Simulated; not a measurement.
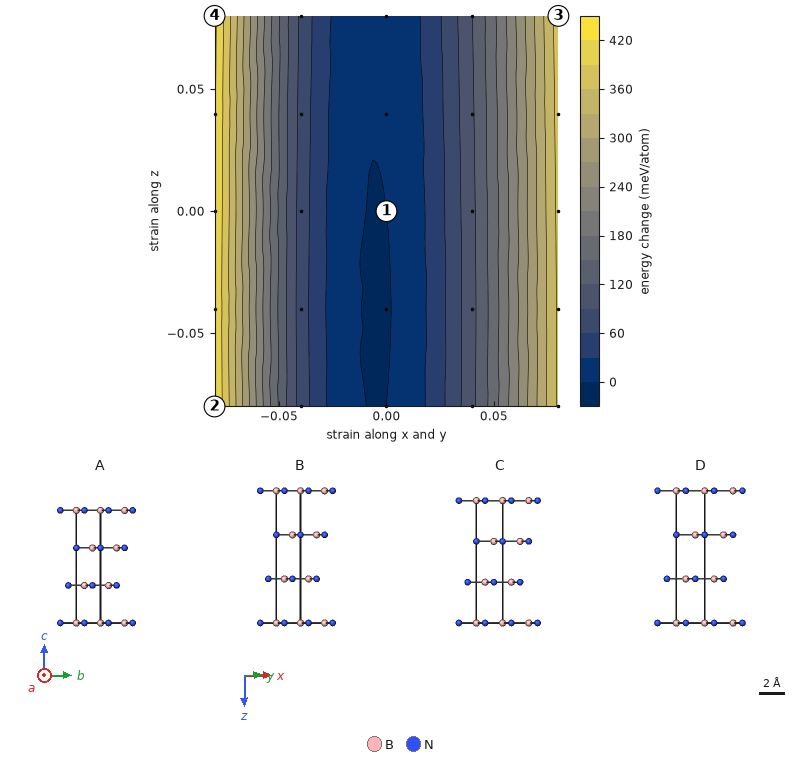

A scan of solid BN (R3m): the cell is strained equally along x and y and separately along z, with the atoms kept at their fractional coordinates. x, y and z are the Cartesian axes of the input. The map is interpolated between the computed points (dots). The frames are shuffled; each belongs to one numbered point. The picture is a ball-and-stick view of the conventional cell (3 times the calculation's cell), repeated 2 × 2 × 1 with one cell outlined, seen along the a axis. Lengths and directions refer to the drawn axes.

Method: DFT LDA, scalar-relativistic, plane waves, PAW. Set-up: plane-wave cutoff 420 eV; k-point mesh 12 × 12 × 12; occupations gaussian; smearing width 0.05 eV; no spin polarisation. Energies (free energies at the smearing named) are counted from the cell as listed in its source, which wasn't relaxed.

Which frame belongs to which numbered point?

Point 1 is frame C, at (0.000, 0.000) and 0 meV/atom; 2 is frame A, at (−0.080, −0.080) and 421 meV/atom; 3 is frame D, at (0.080, 0.080) and 375 meV/atom; 4 is frame B, at (−0.080, 0.080) and 427 meV/atom. In pairs of (strain along x and y; strain along z): the lowest computed point lies at (0.000, −0.040) (−1 meV/atom), the highest at (−0.080, 0.080) (427 meV/atom). The pressure runs from −45.1 GPa at (0.080, −0.080) to 86.7 GPa at (−0.080, −0.080).

Time and hardware: 25 of the runs behind this (LDA single point; inputs of 2 atoms) took 3.8 to 9.1 s of wall time each (median 5.5 s), on one thread of Intel Xeon at 2.5 GHz (Skylake/Cascade Lake). Launch command: `dft run input.yaml --threads 1 --pin off --max-ram 2560MiB --backend cpu --events-out ev --progress --plain --runs-dir out`. The hosts were shared, so the times are rough. The program was a development build.
